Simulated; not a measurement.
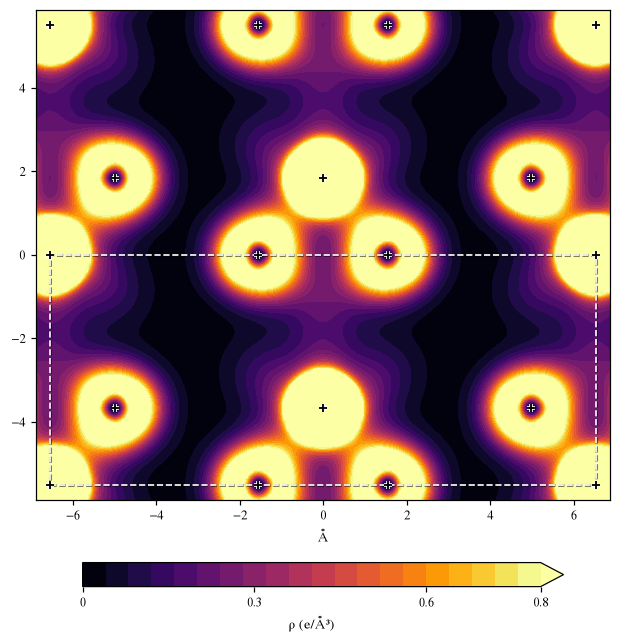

The valence charge density (pseudo) on a plane through atoms (crosses mark nuclei in the plane).

Computed with an electronic-structure code, DFT r2SCAN, scalar-relativistic, plane waves, PAW.

Candidates:
A. W, a = 4.02 Å, b = 4.02 Å, c = 4.02 Å, α = 90.00°, β = 90.00°, γ = 90.00°. Space group Fm-3m.
B. W₆O (slab), a = 2.84 Å, b = 4.02 Å, c = 26.10 Å, α = 90.00°, β = 90.00°, γ = 90.00°. Relaxed with some atoms or directions held in place (force components of up to 1.9 eV/Å remain).
C. WS₂, a = 3.18 Å, b = 3.18 Å, c = 13.07 Å, α = 90.00°, β = 90.00°, γ = 120.00°. Space group P6₃/mmc; a cell that goes back to a database of computed crystals (as listed there, or changed since), not necessarily the ambient phase; started from the database_194 prototype, which need not be the ambient phase.

### Which system is this?

Candidate C: WS₂ on the (110) plane of the conventional cell, which holds W and S. W–S (2.41 Å): ρ is about 0.63 e/Å³ halfway.

Wall-clock times: r2SCAN cell relaxation (2 runs), 15 to 84 s each on one thread; r2SCAN relaxation (7 atoms), 3.5 min on 2 threads. They ran on AMD EPYC 7R43 (Zen 3) or Intel Xeon 6975P-C (Granite Rapids). Each time covers all that its run computed. The hosts were shared, so the times are rough. The program was a development build.
